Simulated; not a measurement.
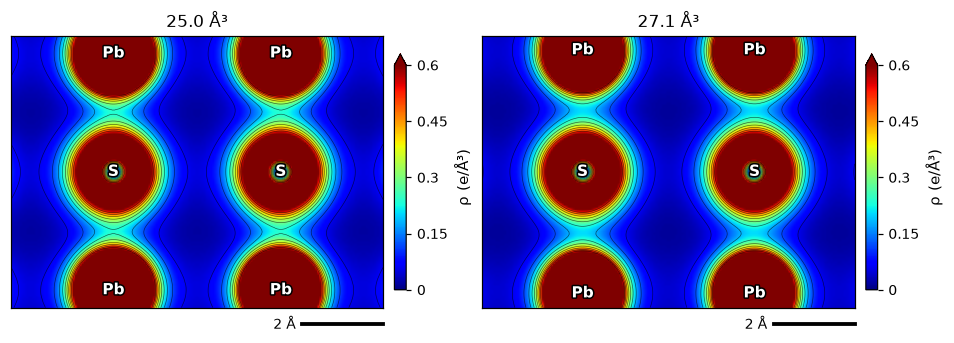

PbS. The valence pseudo-density of cells scaled evenly to different volumes (given per atom above each panel), on the (11̄0) plane of each (indices in the axes of the cell below), at one length scale and on one colour scale.

All numbers below come from an electronic-structure code, Kohn-Sham DFT of a periodic cell, B3LYP, built-in PAW.

Core electrons are frozen (PAW), and the valence fields are smoothed inside the atomic spheres.

The largest cell:

```yaml
crystal:
  lattice:
    - [0.00000, 3.00478, 3.00478]
    - [3.00478, 0.00000, 3.00478]
    - [3.00478, 3.00478, 0.00000]
  atoms:
    - { symbol: Pb, position: [0.00000, 0.00000, 0.00000] }
    - { symbol: S, position: [0.50000, 0.50000, 0.50000] }
```

| volume (Å³/atom) | Pb–S contact in the plane (Å) | ρ at its midpoint (e/Å³) | pressure (GPa) | gap on the mesh (eV) | 
| --- | --- | --- | --- | --- |
| 25.04 | 2.926 | 0.236 | 7.7 | 1.18 | 
| 26.61 | 2.985 | ? | ? | ? | 
| 27.13 | 3.005 | 0.206 | 2.0 | 1.49 | 

> What values belong in the row with question marks?

Over the known rows ln ρ falls by 1.72 per Å of Pb–S distance (the line through the two), which gives 0.213 e/Å³ at 2.985 Å; the calculation gives 0.213 e/Å³. For the pressure, a straight line in volume between the neighbouring rows gives 3.4 GPa; the calculation gives 3.2. For the gap on the mesh, a straight line in volume between the neighbouring rows gives 1.41 eV; the calculation gives 1.42.

Run times: 3 timed runs behind this (B3LYP single point; inputs of 2 atoms) needed 8.6 to 9.1 s of wall time each, on 2 threads of Arm Neoverse V1. Launch command: `dft run input.yaml --threads 2 --pin off --max-ram 5632MiB --backend cpu --events-out ev --progress --plain --runs-dir out`. The hosts were shared, so the times are rough. The program was a development build.
